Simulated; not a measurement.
SrMn2As2: geometry relaxation (part 1 of 3)

System: SrMn2As2 (P-3m1, 5 atoms in the cell).
Method: DFT PBE, scalar-relativistic, plane waves, PAW, spin-polarised.

The structure derives from a Materials Project entry. Figures and captions count atoms from 1; the log counts them from 0 in places.

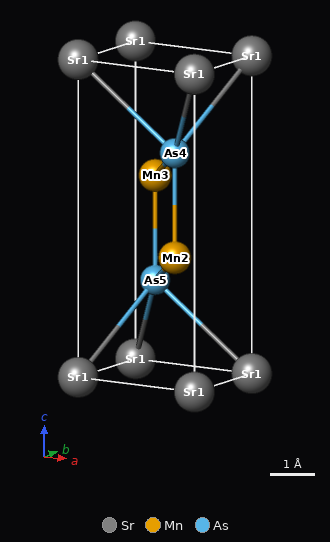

Fig. 1: The starting structure (ball-and-stick view of the cell of the calculation, seen slightly off an axis; atoms are numbered from 1 in the order of the input).

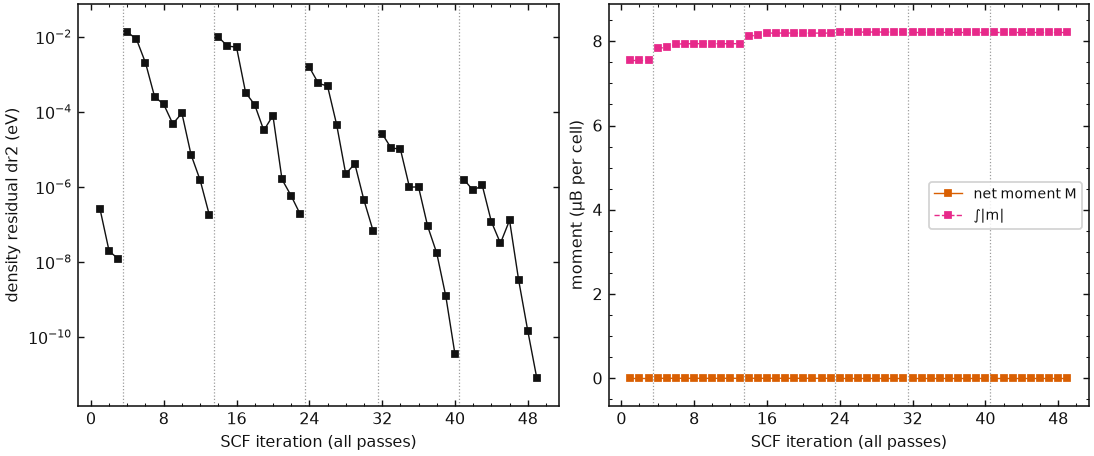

Fig. 2: Convergence of the self-consistent field: density residual dr2 and magnetic moment against the SCF iteration. The dotted lines part the SCF passes of the relaxation: geometry steps, rejected trials and re-solves on a re-selected basis. The 6 passes take 3 to 10 iterations each, 49 in all. The net moment stays at 0.0 μB per cell.

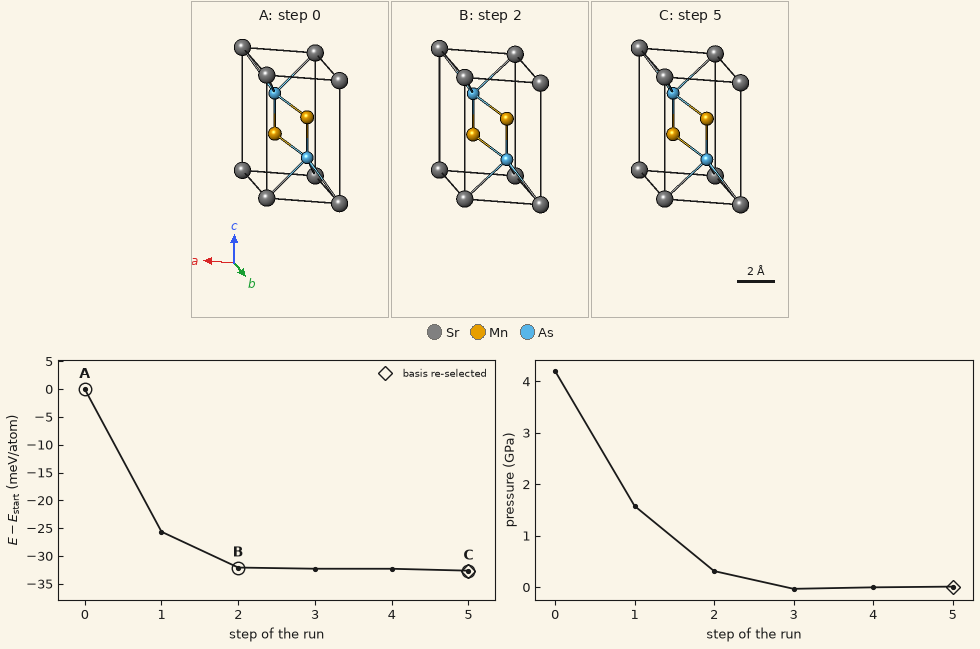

Fig. 3: Frames of the relaxation (ball-and-stick view of the cell of the calculation, seen at an oblique angle) above the curves, on which the letters mark them (the first geometry is step 0 here and step 1 in the log).

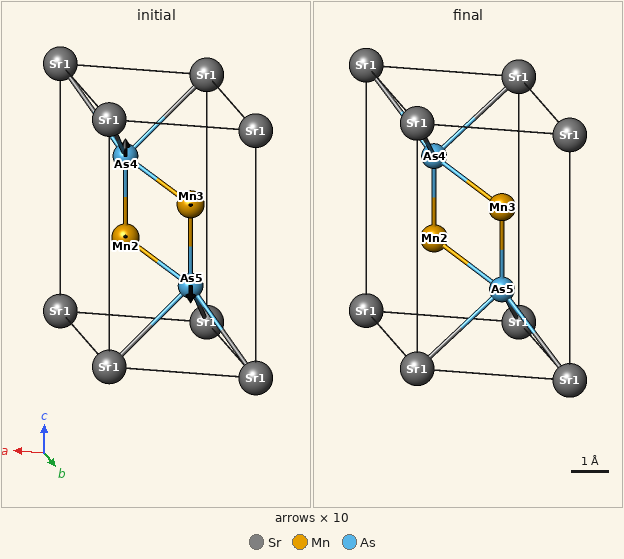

Fig. 4: Before (left) and after (right) the relaxation, at one scale (ball-and-stick view of the cell of the calculation, seen at an oblique angle). The black arrows give the displacements (without the part carried along by the change of the cell), magnified 10 times. After 4 geometry steps the energy has fallen by 32.3 meV per atom. Largest force component: 0.32 eV/Å at the start, 0.0012 eV/Å at the end. Pressure: 4.20 GPa at the start and 0.01 GPa at the end. The largest moves relative to the cell, 0.053 Å, are those of As4 and As5. Largest moves by element: As 0.053 Å, Mn 0.009 Å. Sr stays in place. The volume changes by +7.7 %, with a = b 4.056 → 4.227 Å (+4.2 %), c 7.328 → 7.271 Å (−0.8 %). Among the contacts that change: Mn2–As5 2.465 → 2.576 Å, Sr1–As4 3.128 → 3.158 Å, Mn2–As4 2.412 → 2.438 Å. Among the angles that change: As4–Sr1–As5 99.2° → 96.0°, As4–Sr1–As4 80.8° → 84.0°. The space group stays P-3m1 (No. 164). A last SCF at the same geometry on a re-selected plane-wave basis shifts the energy by −0.3 meV per atom. (Atoms are counted from 1 in the order of the input.)

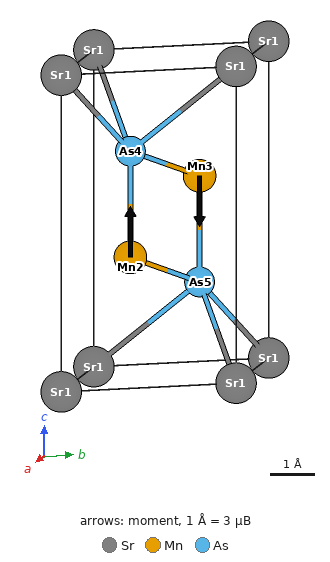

Fig. 5: Magnetic moments of the sites as black arrows (ball-and-stick view of the cell of the calculation, seen slightly off an axis; atoms are numbered from 1 in the order of the input); small moments hardly show. The run is collinear, so the axis drawn is arbitrary. Site moments: Mn3 (−3.56 μB); Mn2 (3.56 μB). They are counted near the atoms and needn't add up to the moment of the cell.

These pictures come from the run below.

The input
```yaml
crystal:
  lattice:
    - [4.056468408, 0.0, 0.0]
    - [-2.028234204, 3.513004691, 0.0]
    - [0.0, 0.0, 7.3281752437]
  atoms:
    - { symbol: Sr, position: [0.0, 0.0, 0.0] }
    - { symbol: Mn, position: [0.6666666667, 0.3333333333, 0.387863449], spin: 3.58 }
    - { symbol: Mn, position: [0.3333333333, 0.6666666667, 0.612136551], spin: -3.58 }
    - { symbol: As, position: [0.6666666667, 0.3333333333, 0.71698492] }
    - { symbol: As, position: [0.3333333333, 0.6666666667, 0.28301508] }
basis:
  ecutwfc: 420
  ecutrho_ratio: 4
kpoints:
  mp_grid: { grid: [12, 12, 6] }
hamiltonian:
  xc: pbe
scf:
  occupations: { method: gaussian, width: 0.05 }
  lower_state_search: "off"
output:
  forces: true
  stress: true
  eigenvalues: true
  populations: true
magnetization:
  spin_polarized: true
relax:
  f_tol: 0.01
  max_steps: 30
  cell: { stress_tol: 0.05 }
checkpoint:
  read: start.run
  write: ck
  compress: false
  write_wavefunctions: false
  write_every: 100000
```

Launched with:
```bash
dft run input.yaml --threads 4 --pin off --max-ram 10240MiB --backend cpu --events-out ev --progress --plain --runs-dir out
```

Log
```
Warning: checkpoint.read: spin seed differs: saved 57592dba917e…, current 9107c4a4d2f3…; the loaded state replaces the seed-built initial guess (but the starting_ns of a DFT+U solve that opens without the state's occupation matrices), so the run may converge into the producing seed's basin, or, where the symmetry group that follows from this deck's starting moments and starting_ns does not hold the saved magnetisation, lose that magnetisation at its first build. Where atoms have moved since the state was saved, this difference can also decide whether moments are moved with them. A self-consistent run of this deck without the state starts from its starting moments and, under a DFT+U term, its starting_ns
Engine: dft, x86_64-unknown-linux-gnu
Pseudopotentials: kind: paw
Pseudopotential: Sr, paw, valence charge 10, recommended cutoff 420 eV (normal), Sr.paw
Pseudopotential: Mn, paw, valence charge 15, recommended cutoff 420 eV (normal), Mn.paw
Pseudopotential: As, paw, valence charge 15, recommended cutoff 420 eV (normal), As.paw
Functional definition: PBE
  parameter kappa = 0.804
  parameter beta = 0.06672455060314922
  exchange = pbe_x(kappa = kappa, mu = beta*pi^2/3)
  correlation = pbe_c(beta = beta)
Crystal: 5 atoms, lattice volume = 104.429 Å³
Basis set: ecut = 420 eV, 2017 PW (Γ), exchange–correlation on 60×60×100 points (8 copies of the dense FFT grid, shifted against one another)
Bands: 47, of which v1, the nominal top of the filled ones, is band 35 counted from 1 (34 counted from 0)
Symmetry: 6 space group operations
Space group: P3m1 (ITA 156), of the structure as read, at distance tolerance 4.7e-5 Å
Magnetic group: BNS 164.87 (UNI 1317), of the structure as read, at distance tolerance 4.7e-5 Å
k-points: 100 of 864 (time reversal used)
Non-local potential: Sr, projectors of the file, l = 0: 3, l = 1: 2, l = 2: 2
Non-local potential: Mn, projectors of the file, l = 0: 3, l = 1: 2, l = 2: 3, l = 3: 1
Non-local potential: As, projectors of the file, l = 0: 2, l = 1: 2, l = 2: 3, l = 3: 1
PAW form: soft (Blöchl's): semilocal exchange-correlation on the pseudo side does not see the compensation charge
PAW one-centre angular grid: Sr, 110 points (default); XC on 64 Gauss nodes
PAW one-centre angular grid: Mn, 590 points (default); XC on 64 Gauss nodes
PAW one-centre angular grid: As, 590 points (default); XC on 64 Gauss nodes
Initial density: read from a saved state, or passed on in memory by an earlier SCF of this step, an earlier step, the calling program or the single point that the run made first
Stability of the state it starts from, as read at its close in the collinear treatment: not read negative (Ritz values of 1 − χ₀K, real part plus size of imaginary part, from 0.69 to 0.72, by its mixing steps under the symmetry group of the SCF that read it); its run was given moments
Starting moments: Σ|m| = 7.16 μB on 2 of 5 sites; this step starts from the density that it was given
Initial wavefunctions: pseudopotential atomic-orbital guess
Functional: x = pbe(κ = 0.804, μ = 0.2195149727645171), c = pbe(β = 0.06672455060314922)
iter 1 solved again at ethr=1.94e-5 eV; its pass at ethr=3.10e-3 eV (dr2=1.36e-2 eV) is discarded
SCF iter   1: F=—  HF=-21056.860239 eV  |F-HF|=—  |Δ(HF+E_count)|=         —  Δρ=8.84e-6 (↑8.40e-6 ↓8.84e-6)  dr2=2.58e-7  dr2_m=1.10e-9  M=-0.000 μB ∫|m|=7.563 μB  β_m=0.30  ethr=1.94e-5  ⟨swp⟩=2.4  Hψ=57002  notcnv=0
eigensolver tolerance schedule: the retry pair's looser diagonalisation over-reported the residual by 52654.81 of it (diagonalisation noise at an unbounded share of the residual, at the tolerance the schedule requests for it); recorded, not acted on — ethr = c·dr2/N_el stays at c = 1.0e-1
preconditioner: auto → Kerker (q_TF=auto, 2.552 Å⁻¹)  [metal: Δε(μ)=0.011 eV  Ē_g=9.765 eV  σ=0.050 eV  W_gap=0.13  n_scr=34 (ndim 8)  ℏωp=20.6 eV  f_vac=0.005  D(μ)=2.78/eV (n_scr^D=22)]
spin=Collinear: Kerker preconditioning applied to the charge; magnetization (m = ρ↑ − ρ↓) channel mixes plain (no charge-response kernel on spin).
SCF iter   2: F=—  HF=-21056.860266 eV  |F-HF|=—  |Δ(HF+E_count)|=   2.68e-5  Δρ=2.46e-6 (↑2.46e-6 ↓2.33e-6)  dr2=1.95e-8  dr2_m=3.97e-10  M=0.000 μB ∫|m|=7.563 μB  β_m=0.27  ethr=1.43e-10  ⟨swp⟩=5.3  Hψ=59030  notcnv=0
SCF iter   3: F=-21056.860266 eV  HF=-21056.860266 eV  |F-HF|=8.19e-9  |Δ(HF+E_count)|=   2.90e-9  Δρ=1.91e-6 (↑1.77e-6 ↓1.91e-6)  dr2=1.20e-8  dr2_m=2.03e-10  M=-0.000 μB ∫|m|=7.563 μB  ethr=2.78e-11  ⟨swp⟩=2.0  Hψ=24474  notcnv=0
SCF 1 converged in 3 iterations: F = -21056.860266 eV  dr2 = 1.20e-8
  greatest PAW one-centre occupation: 1.002 electrons in one spin orbital (limit 2), on the Mn atom at site 2 (counted from 0), in its partial waves of l = 1
relax step   1: F+E_penalty+E_count = -21056.86026598 eV  Δ(F+E_penalty+E_count) = +0.000e0 eV  max|allowed force component| = 3.184e-1 eV/Å  Δτ_max = 0.0000 Å  P = +4.203 GPa  Ω = 104.429 Å³  (3 SCF iters, dr2 threshold 1.00e-7 eV, accepted)
Crystal: 5 atoms, lattice volume = 109.373 Å³
Basis set: ecut = 420 eV, 2083 PW (Γ), exchange–correlation on 60×60×100 points (8 copies of the dense FFT grid, shifted against one another)
Initial density: handed on by an earlier stage of this run
Initial wavefunctions: those handed on with the density
iter 1 solved again at ethr=1.82e-5 eV; its pass at ethr=3.10e-3 eV (dr2=1.27e-2 eV) is discarded
SCF iter   1: F=—  HF=-21056.980661 eV  |F-HF|=—  |Δ(HF+E_count)|=         —  Δρ=6.31e-3 (↑6.31e-3 ↓6.31e-3)  dr2=1.34e-2  dr2_m=3.81e-2  M=-0.000 μB ∫|m|=7.833 μB  β_m=0.30  ethr=1.82e-5  ⟨swp⟩=2.6  Hψ=52318  notcnv=0
preconditioner: auto → Kerker (q_TF=auto, 2.533 Å⁻¹)  [metal: Δε(μ)=0.008 eV  Ē_g=9.618 eV  σ=0.050 eV  W_gap=0.09  n_scr=34 (ndim 8)  ℏωp=20.1 eV  f_vac=0.012  D(μ)=1.92/eV (n_scr^D=10)]
spin=Collinear: Kerker preconditioning applied to the charge; magnetization (m = ρ↑ − ρ↓) channel mixes plain (no charge-response kernel on spin).
SCF iter   2: F=—  HF=-21056.983573 eV  |F-HF|=—  |Δ(HF+E_count)|=   2.91e-3  Δρ=5.02e-3 (↑5.02e-3 ↓5.02e-3)  dr2=8.74e-3  dr2_m=2.41e-2  M=0.000 μB ∫|m|=7.854 μB  β_m=0.56  ethr=1.82e-5  ⟨swp⟩=1.0  Hψ=9400  notcnv=0
SCF iter   3: F=—  HF=-21056.988458 eV  |F-HF|=—  |Δ(HF+E_count)|=   4.89e-3  Δρ=9.32e-4 (↑9.32e-4 ↓9.27e-4)  dr2=2.03e-3  dr2_m=5.70e-4  M=-0.000 μB ∫|m|=7.931 μB  β_m=0.55  ethr=1.25e-5  ⟨swp⟩=2.0  Hψ=14342  notcnv=0
SCF iter   4: F=—  HF=-21056.988374 eV  |F-HF|=—  |Δ(HF+E_count)|=   8.40e-5  Δρ=2.81e-4 (↑2.80e-4 ↓2.81e-4)  dr2=2.53e-4  dr2_m=2.68e-5  M=0.000 μB ∫|m|=7.940 μB  β_m=0.77  ethr=2.90e-6  ⟨swp⟩=2.0  Hψ=11588  notcnv=0
SCF iter   5: F=—  HF=-21056.988419 eV  |F-HF|=—  |Δ(HF+E_count)|=   4.46e-5  Δρ=1.58e-4 (↑1.56e-4 ↓1.58e-4)  dr2=1.59e-4  dr2_m=3.69e-6  M=-0.000 μB ∫|m|=7.943 μB  β_m=0.89  ethr=3.62e-7  ⟨swp⟩=2.0  Hψ=11666  notcnv=0
SCF iter   6: F=—  HF=-21056.988427 eV  |F-HF|=—  |Δ(HF+E_count)|=   8.45e-6  Δρ=9.17e-5 (↑8.57e-5 ↓9.17e-5)  dr2=4.80e-5  dr2_m=6.30e-7  M=0.001 μB ∫|m|=7.942 μB  β_m=0.80  ethr=2.27e-7  ⟨swp⟩=2.6  Hψ=14116  notcnv=0
SCF iter   7: F=—  HF=-21056.988431 eV  |F-HF|=—  |Δ(HF+E_count)|=   4.19e-6  Δρ=1.29e-4 (↑1.28e-4 ↓1.29e-4)  dr2=9.19e-5  dr2_m=4.13e-7  M=-0.001 μB ∫|m|=7.942 μB  β_m=0.80  ethr=6.85e-8  ⟨swp⟩=2.0  Hψ=14597  notcnv=0
SCF iter   8: F=—  HF=-21056.988428 eV  |F-HF|=—  |Δ(HF+E_count)|=   3.28e-6  Δρ=2.74e-5 (↑2.74e-5 ↓2.43e-5)  dr2=7.26e-6  dr2_m=2.73e-8  M=0.000 μB ∫|m|=7.942 μB  β_m=0.71  ethr=6.85e-8  ⟨swp⟩=2.6  Hψ=15456  notcnv=0
SCF iter   9: F=—  HF=-21056.988427 eV  |F-HF|=—  |Δ(HF+E_count)|=   5.65e-7  Δρ=8.88e-6 (↑8.88e-6 ↓8.88e-6)  dr2=1.52e-6  dr2_m=2.91e-9  M=0.000 μB ∫|m|=7.942 μB  β_m=0.86  ethr=1.04e-8  ⟨swp⟩=2.0  Hψ=12973  notcnv=0
SCF iter  10: F=-21056.988427 eV  HF=-21056.988427 eV  |F-HF|=1.32e-7  |Δ(HF+E_count)|=   4.11e-8  Δρ=3.57e-6 (↑3.57e-6 ↓3.57e-6)  dr2=1.83e-7  dr2_m=3.10e-10  M=0.000 μB ∫|m|=7.942 μB  ethr=7.14e-10  ⟨swp⟩=5.1  Hψ=35348  notcnv=0
SCF 2 converged in 10 iterations: F = -21056.988427 eV  dr2 = 1.83e-7
  greatest PAW one-centre occupation: 1.002 electrons in one spin orbital (limit 2), on the Mn atom at site 1 (counted from 0), in its partial waves of l = 1
relax step   2: F+E_penalty+E_count = -21056.98842720 eV  Δ(F+E_penalty+E_count) = -1.282e-1 eV  max|allowed force component| = 2.962e-1 eV/Å  Δτ_max = 0.0099 Å  P = +1.580 GPa  Ω = 109.373 Å³  energy of the carried Pulay correction = -8.591e-4 eV  (10 SCF iters, dr2 threshold 5.00e-7 eV, accepted)
Crystal: 5 atoms, lattice volume = 111.833 Å³
Basis set: ecut = 420 eV, 2167 PW (Γ), exchange–correlation on 60×60×100 points (8 copies of the dense FFT grid, shifted against one another)
iter 1 solved again at ethr=1.43e-5 eV; its pass at ethr=3.10e-3 eV (dr2=1.00e-2 eV) is discarded
SCF iter   1: F=—  HF=-21057.017888 eV  |F-HF|=—  |Δ(HF+E_count)|=         —  Δρ=4.46e-3 (↑4.46e-3 ↓4.46e-3)  dr2=9.90e-3  dr2_m=1.82e-2  M=0.000 μB ∫|m|=8.127 μB  β_m=0.30  ethr=1.43e-5  ⟨swp⟩=2.9  Hψ=51674  notcnv=0
preconditioner: auto → Kerker (q_TF=auto, 2.523 Å⁻¹)  [metal: Δε(μ)=0.024 eV  Ē_g=9.562 eV  σ=0.050 eV  W_gap=0.26  n_scr=34 (ndim 8)  ℏωp=19.9 eV  f_vac=0.014  D(μ)=1.13/eV (n_scr^D=2)]
spin=Collinear: Kerker preconditioning applied to the charge; magnetization (m = ρ↑ − ρ↓) channel mixes plain (no charge-response kernel on spin).
SCF iter   2: F=—  HF=-21057.018760 eV  |F-HF|=—  |Δ(HF+E_count)|=   8.72e-4  Δρ=3.52e-3 (↑3.52e-3 ↓3.52e-3)  dr2=5.67e-3  dr2_m=1.14e-2  M=-0.000 μB ∫|m|=8.139 μB  β_m=0.62  ethr=1.41e-5  ⟨swp⟩=1.0  Hψ=9400  notcnv=0
SCF iter   3: F=—  HF=-21057.021221 eV  |F-HF|=—  |Δ(HF+E_count)|=   2.46e-3  Δρ=1.03e-3 (↑1.03e-3 ↓1.03e-3)  dr2=5.31e-3  dr2_m=1.65e-4  M=0.000 μB ∫|m|=8.194 μB  β_m=0.52  ethr=8.10e-6  ⟨swp⟩=2.0  Hψ=17780  notcnv=0
SCF iter   4: F=—  HF=-21057.020624 eV  |F-HF|=—  |Δ(HF+E_count)|=   5.97e-4  Δρ=2.43e-4 (↑2.43e-4 ↓2.41e-4)  dr2=3.26e-4  dr2_m=9.03e-6  M=-0.000 μB ∫|m|=8.193 μB  β_m=0.76  ethr=7.59e-6  ⟨swp⟩=2.0  Hψ=12483  notcnv=0
SCF iter   5: F=—  HF=-21057.020606 eV  |F-HF|=—  |Δ(HF+E_count)|=   1.85e-5  Δρ=1.47e-4 (↑1.47e-4 ↓1.40e-4)  dr2=1.54e-4  dr2_m=2.28e-6  M=0.000 μB ∫|m|=8.195 μB  β_m=0.82  ethr=4.66e-7  ⟨swp⟩=2.0  Hψ=11657  notcnv=0
SCF iter   6: F=—  HF=-21057.020602 eV  |F-HF|=—  |Δ(HF+E_count)|=   3.99e-6  Δρ=8.50e-5 (↑6.45e-5 ↓8.50e-5)  dr2=3.20e-5  dr2_m=2.62e-7  M=-0.000 μB ∫|m|=8.193 μB  β_m=0.88  ethr=2.20e-7  ⟨swp⟩=2.3  Hψ=12333  notcnv=0
SCF iter   7: F=—  HF=-21057.020607 eV  |F-HF|=—  |Δ(HF+E_count)|=   5.39e-6  Δρ=1.27e-4 (↑1.27e-4 ↓1.18e-4)  dr2=7.97e-5  dr2_m=3.02e-7  M=0.001 μB ∫|m|=8.193 μB  β_m=0.88  ethr=4.57e-8  ⟨swp⟩=2.2  Hψ=14529  notcnv=0
SCF iter   8: F=—  HF=-21057.020603 eV  |F-HF|=—  |Δ(HF+E_count)|=   3.87e-6  Δρ=1.52e-5 (↑1.52e-5 ↓1.24e-5)  dr2=1.58e-6  dr2_m=7.49e-9  M=-0.000 μB ∫|m|=8.193 μB  β_m=0.73  ethr=4.57e-8  ⟨swp⟩=2.0  Hψ=11256  notcnv=0
SCF iter   9: F=—  HF=-21057.020603 eV  |F-HF|=—  |Δ(HF+E_count)|=   5.51e-7  Δρ=5.91e-6 (↑5.88e-6 ↓5.91e-6)  dr2=5.79e-7  dr2_m=2.14e-9  M=0.000 μB ∫|m|=8.193 μB  β_m=0.87  ethr=7.14e-10  ⟨swp⟩=6.4  Hψ=40385  notcnv=0
SCF iter  10: F=-21057.020603 eV  HF=-21057.020603 eV  |F-HF|=1.45e-7  |Δ(HF+E_count)|=   1.18e-7  Δρ=4.77e-6 (↑4.77e-6 ↓4.56e-6)  dr2=1.86e-7  dr2_m=4.20e-9  M=0.000 μB ∫|m|=8.193 μB  ethr=7.14e-10  ⟨swp⟩=4.7  Hψ=30314  notcnv=0
SCF 3 converged in 10 iterations: F = -21057.020603 eV  dr2 = 1.86e-7
relax step   3: F+E_penalty+E_count = -21057.02060287 eV  Δ(F+E_penalty+E_count) = -3.218e-2 eV  max|allowed force component| = 4.903e-2 eV/Å  Δτ_max = 0.0415 Å  P = +0.314 GPa  Ω = 111.833 Å³  energy of the carried Pulay correction = -1.272e-3 eV  (10 SCF iters, dr2 threshold 5.00e-7 eV, accepted)
Crystal: 5 atoms, lattice volume = 112.580 Å³
Basis set: ecut = 420 eV, 2215 PW (Γ), exchange–correlation on 60×60×100 points (8 copies of the dense FFT grid, shifted against one another)
iter 1 solved again at ethr=2.43e-6 eV; its pass at ethr=3.10e-3 eV (dr2=1.70e-3 eV) is discarded
```

Cost: a run of the PBE cell relaxation behind this (5 atoms in its input) needed 2.6 min of wall time on 4 threads of Arm Neoverse V1, with a peak memory of 1.1 GiB. The host was shared, and the program was a development build.
